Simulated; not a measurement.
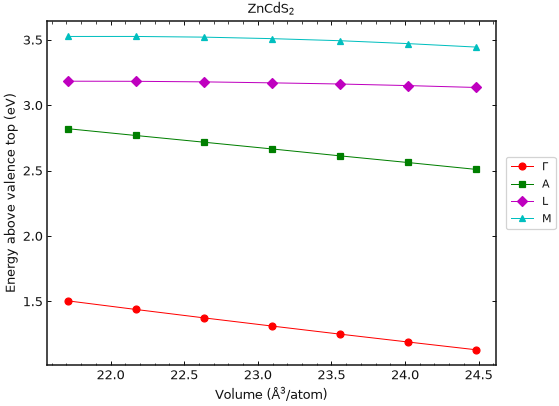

Lowest conduction level at each named k point, counted from the valence-band top at Γ.

System: ZnCdS₂, space group P3m1, 4 atoms in the cell. The cell is scaled at fixed shape and fractional positions. At 23.09 Å³/atom, a = 4.011 Å, c = 6.631 Å (hexagonal axes). PBE, built-in PAW, no spin polarisation, no spin-orbit coupling, 8×8×4 k mesh, 420 eV cutoff.

**How does each level move from 21.71 Å³/atom to 24.48 Å³/atom?**

Γ falls by 0.37 eV, A falls by 0.31 eV, L falls by 0.04 eV and M falls by 0.09 eV.

**What are the deformation potentials dE/d ln V?**

Straight lines against ln V have slopes of −3.1 eV at Γ, −2.6 eV at A, −0.4 eV at L and −0.7 eV at M.

**Which of these conduction levels is lowest, and does that change?**

The lowest is the one at Γ, over the whole range, so among these points the gap stays direct.

The values:
| volume | Γ (eV) | A (eV) | L (eV) | M (eV) | pressure (GPa) |
| --- | --- | --- | --- | --- | --- |
| 21.71 Å³/atom | 1.50 | 2.82 | 3.18 | 3.53 | 4.0 |
| 22.17 Å³/atom | 1.44 | 2.77 | 3.18 | 3.53 | 2.5 |
| 22.63 Å³/atom | 1.37 | 2.72 | 3.18 | 3.52 | 1.0 |
| 23.09 Å³/atom | 1.31 | 2.67 | 3.17 | 3.51 | −0.2 |
| 23.56 Å³/atom | 1.25 | 2.61 | 3.16 | 3.49 | −1.3 |
| 24.02 Å³/atom | 1.19 | 2.56 | 3.15 | 3.47 | −2.3 |
| 24.48 Å³/atom | 1.13 | 2.51 | 3.14 | 3.44 | −3.2 |

LDA, GGA and most meta-GGA functionals understate gaps. The cell comes from a database of computed structures, and whether it is the stable form of this composition wasn't checked. The mesh misses K and H, where a smaller gap can lie.

Timing: 7 timed runs behind this (PBE single point; inputs of 4 atoms) needed 2.8 to 4 s of wall time each (median 2.9 s), on 2 threads of AMD EPYC 7B13 (Zen 3). Launch command: `dft run input.yaml --threads 2 --pin off --max-ram 5120MiB --backend cpu --events-out ev --progress --plain --runs-dir out`. The hosts were shared with other jobs. The program was a development build.
